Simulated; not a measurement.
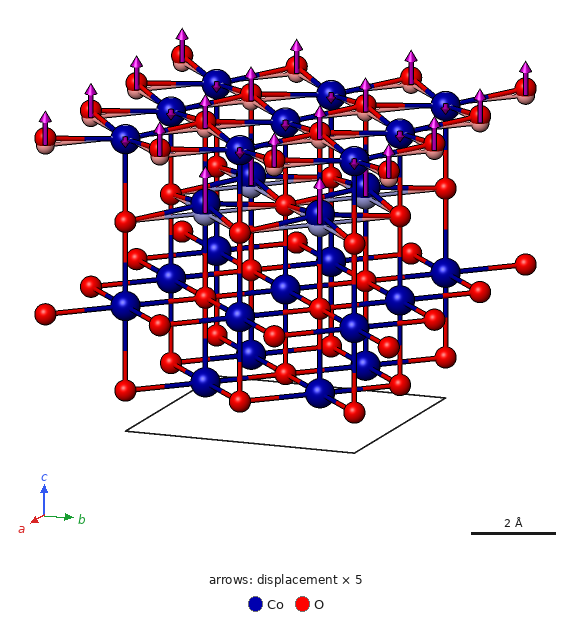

A constrained relaxation of a slab of composition CoO (cut from the Fm-3m phase). The starting structure is drawn faded, the final one solid; purple arrows show the displacements, 5 times their true length.

The picture is a ball-and-stick view of the 2 × 2 repeat of the cell, outlined in the plane, without the vacuum, seen slightly off an axis.

Case: clean slab, lower half held. The slab is the (1 0 0) face of CoO. 4 atoms are held fixed.

The calculation used an electronic-structure code, DFT PBEsol, scalar-relativistic, plane waves, PAW.

The input:
```yaml
crystal:
  lattice:
    - [2.9464519461, 0.0, 0.0]
    - [0.0, 2.9464519461, 0.0]
    - [0.0, 0.0, 23.2503684546]
  atoms:
    - { symbol: Co, position: [0.5, 0.5, 0.3655856042], spin: 2.57 }
    - { symbol: O, position: [0.0, 0.0, 0.3655856042], spin: 0.32 }
    - { symbol: Co, position: [0.0, 0.0, 0.4551952014], spin: 2.57 }
    - { symbol: O, position: [0.5, 0.5, 0.4551952014], spin: 0.32 }
    - { symbol: Co, position: [0.5, 0.5, 0.5448047986], spin: 2.57 }
    - { symbol: O, position: [0.0, 0.0, 0.5448047986], spin: 0.32 }
    - { symbol: Co, position: [0.0, 0.0, 0.6344143958], spin: 2.57 }
    - { symbol: O, position: [0.5, 0.5, 0.6344143958], spin: 0.32 }
basis:
  ecutwfc: 420
kpoints:
  mp_grid: { grid: [10, 10, 1] }
hamiltonian:
  xc: pbesol
scf:
  occupations: { method: gaussian, width: 0.1 }
output:
  forces: true
  eigenvalues: true
  populations: true
  write_density: true
  write_potential: true
  elf: true
  volumetric_format: npy
magnetization:
  spin_polarized: true
relax:
  adjacent_minimum: "off"
  f_tol: 0.03
  max_steps: 70
  constraints: [{ sites: [0, 1, 2, 3] }]
efield:
  axis: 3
  dipole_correction: true
  ramp_width: 0.04
```

Run as
```bash
dft run input.yaml --threads 4 --pin off --max-ram 10240MiB --backend cpu --events-out ev --progress --plain --runs-dir out
```

Which element moves most?

Answer. Cobalt: up to 0.23 Å, against 0.17 Å for oxygen.

What happened in the run?

Answer. The energy falls by 74.5 meV per cell of the calculation in 5 accepted moves (6 points after the start). Largest force component left free by the constraints: 0.38 eV/Å at the start, 0.024 eV/Å at the end. 1 step only repeated the SCF at the same geometry. The largest move is that of Co5, 0.23 Å along the normal (+c). By element the largest moves are Co 0.23 Å, O 0.17 Å. The cell stays as it was. Among the contacts that change: O4–Co5 2.083 → 2.318 Å, Co5–O8 2.083 → 2.021 Å, O6–Co7 2.083 → 2.035 Å, Co5–O6 2.083 → 2.098 Å. Bond angles that change, for instance: O8–Co7–O8 180.0° → 167.5°, Co7–O8–Co7 180.0° → 167.5°, Co3–O6–Co5 90.0° → 96.7°. The run may lie on a higher electronic state than the lowest, so the end point isn't shown to be the ground-state structure.
